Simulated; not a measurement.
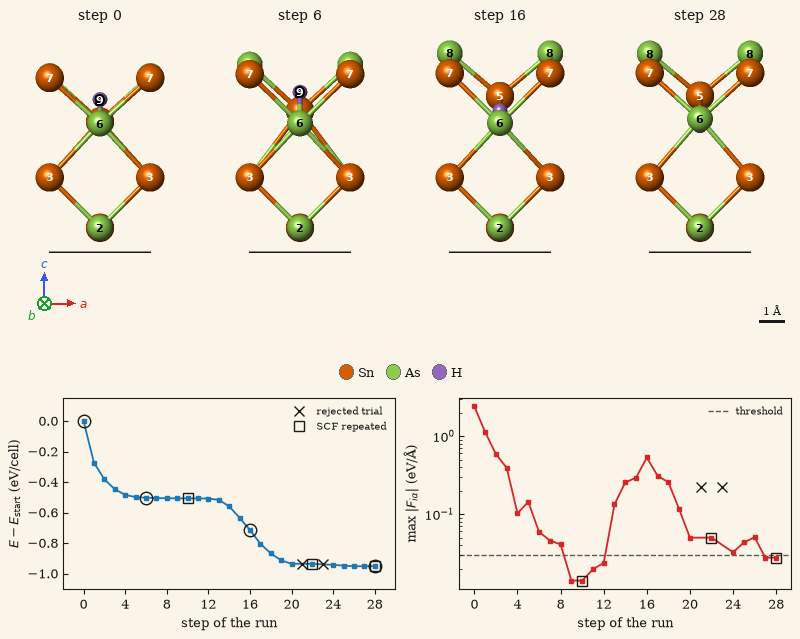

Frames of a constrained relaxation of a slab of composition Sn4As4H (cut from the Fm-3m phase), marked on the history of the run. A ball-and-stick model of the cell of the calculation, outlined in the plane, without the vacuum, seen along the b axis.

Case: H put at a hollow Sn-As site. The slab is the (1 1 0) face of SnAs with H on it. 4 atoms are held fixed.

Theory: DFT PBE, scalar-relativistic, plane waves, PAW.

Input file:
```yaml
crystal:
  lattice:
    - [4.1029708527, 0.0, 0.0]
    - [0.0, 5.8024770258, 0.0]
    - [0.0, 0.0, 25.154456279]
  atoms:
    - { symbol: Sn, position: [0.5, 0.5, 0.337912293] }
    - { symbol: As, position: [0.5, 0.0, 0.337912293] }
    - { symbol: Sn, position: [0.0, 0.0, 0.4194678393] }
    - { symbol: As, position: [0.0, 0.5, 0.4194678393] }
    - { symbol: Sn, position: [0.5, 0.5, 0.5102364475] }
    - { symbol: As, position: [0.5, 0.0, 0.507029262] }
    - { symbol: Sn, position: [0.0, 0.0, 0.5809268864] }
    - { symbol: As, position: [0.0, 0.5, 0.5841481459] }
    - { symbol: H, position: [0.5, 0.25, 0.545983934] }
basis:
  ecutwfc: 420
kpoints:
  mp_grid: { grid: [7, 5, 1] }
hamiltonian:
  xc: pbe
scf:
  occupations: { method: gaussian, width: 0.1 }
output:
  forces: true
  eigenvalues: true
  write_density: true
  write_potential: true
  elf: true
  volumetric_format: npy
relax:
  adjacent_minimum: "off"
  f_tol: 0.03
  max_steps: 70
  constraints: [{ sites: [0, 1, 2, 3] }]
efield:
  axis: 3
  dipole_correction: true
  ramp_width: 0.04
```

Launched with:
```bash
dft run input.yaml --threads 2 --pin off --max-ram 6144MiB --backend cpu --events-out ev --progress --plain --runs-dir out
```

Describe the path.

The energy falls by 0.952 eV per cell of the calculation in 23 accepted moves (28 points after the start). Largest force component left free by the constraints: 2.4 eV/Å at the start, 0.028 eV/Å at the end. The line search rejected the trial steps at points 21, 23 of the run, counted from 0. 3 steps only repeated the SCF at the same geometry. The forces were under the threshold at step 9 (counted from 0), but the run went on from there. The largest move is that of H9, 1.20 Å at 26° to the normal (−c side). By element the largest moves are H 1.20 Å, Sn 1.12 Å, As 0.92 Å. The cell stays as it was. Some distances before and after: As4–Sn5 3.069 → 3.938 Å, Sn5–As6 2.902 → 3.446 Å, As6–H9 1.751 → 2.032 Å, Sn5–As6 (another image) 2.902 → 2.662 Å. Bond angles that change, for instance: As8–Sn5–H9 69.3° → 111.3°, As6–Sn5–H9 149.8° → 115.8°, As8–Sn7–As8 176.8° → 149.4°. The run took of the order of 30 core-minutes on a shared host. From step 0 to 6: H9 moves most (0.87 Å), energy −0.503 eV per cell of the calculation. From step 6 to 16: H9 moves most (0.88 Å), energy −0.212 eV per cell of the calculation. From step 16 to 28: H9 moves most (1.09 Å), energy −0.237 eV per cell of the calculation.

| step | E − E(0), meV/atom | largest force component, eV/Å | note |
| --- | --- | --- | --- |
| 0 | 0.00 | 2.4053 |  |
| 1 | -30.34 | 1.1268 |  |
| 2 | -42.48 | 0.5876 |  |
| 3 | -49.69 | 0.3923 |  |
| 4 | -53.77 | 0.1022 |  |
| 5 | -55.46 | 0.1438 |  |
| 6 | -55.87 | 0.0592 |  |
| 7 | -56.14 | 0.0459 |  |
| 8 | -56.25 | 0.0409 |  |
| 9 | -56.33 | 0.0141 |  |
| 10 | -56.33 | 0.0140 | same geometry, SCF repeated |
| 11 | -56.38 | 0.0196 |  |
| 12 | -56.44 | 0.0237 |  |
| 13 | -57.46 | 0.1332 |  |
| 14 | -62.10 | 0.2557 |  |
| 15 | -70.48 | 0.2933 |  |
| 16 | -79.43 | 0.5329 |  |
| 17 | -89.31 | 0.3098 |  |
| 18 | -96.40 | 0.2558 |  |
| 19 | -101.44 | 0.1158 |  |
| 20 | -103.99 | 0.0499 |  |
| 21 | -103.99 | 0.2248 | rejected |
| 22 | -103.99 | 0.0500 | same geometry, SCF repeated |
| 23 | -103.98 | 0.2250 | rejected |
| 24 | -104.76 | 0.0324 |  |
| 25 | -105.32 | 0.0433 |  |
| 26 | -105.71 | 0.0505 |  |
| 27 | -105.75 | 0.0276 |  |
| 28 | -105.75 | 0.0277 | same geometry, SCF repeated |

Limits of the set-up: the periodic images lie only 4.1 Å apart, so the values are limited by the cell's size.
